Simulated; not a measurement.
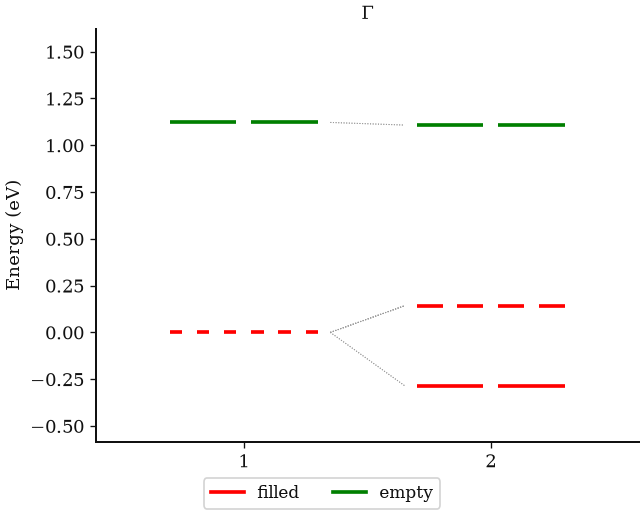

Levels at Γ, each bar one state with spin counted. Zero is the valence top without spin-orbit coupling, and the two sets are aligned on the mean of the six top valence states at Γ.

System: zincblende CuI, space group F-43m, 2 atoms in the primitive cell; cubic a = 6.063 Å. Run without spin-orbit coupling: PBE, all-electron LAPW, 9×9×9 k mesh, Fermi-Dirac smearing of 0.03 eV. Run with it: PBE, all-electron LAPW, 9×9×9 k mesh, Fermi-Dirac smearing of 0.03 eV. Neither carries moments.

> Which column includes spin-orbit coupling?

Column 2: it splits levels that are degenerate in column 1.

> How does spin-orbit coupling split the valence top at Γ?

The threefold valence top at Γ (six states with spin) splits into a fourfold level on top and a twofold one 0.43 eV below it, the split-off level.

> What happens to the direct gaps?

The vertical gap goes from 1.12 to 0.97 eV at Γ. A third of the splitting is 0.14 eV, which accounts for the change at Γ: the fourfold level rises by about that much.

LDA, GGA and most meta-GGA functionals understate gaps.

Of two timed runs behind this (inputs of 2 atoms), the shorter took 27 s of wall time and the longer 3.6 min, on one thread of Arm Neoverse V1 or Arm Neoverse V2. Launch command: `dft run input.yaml --threads 1 --pin off --max-ram 2048MiB --backend cpu --events-out ev --progress --plain --runs-dir out`. The hosts were shared, and the program was a development build.
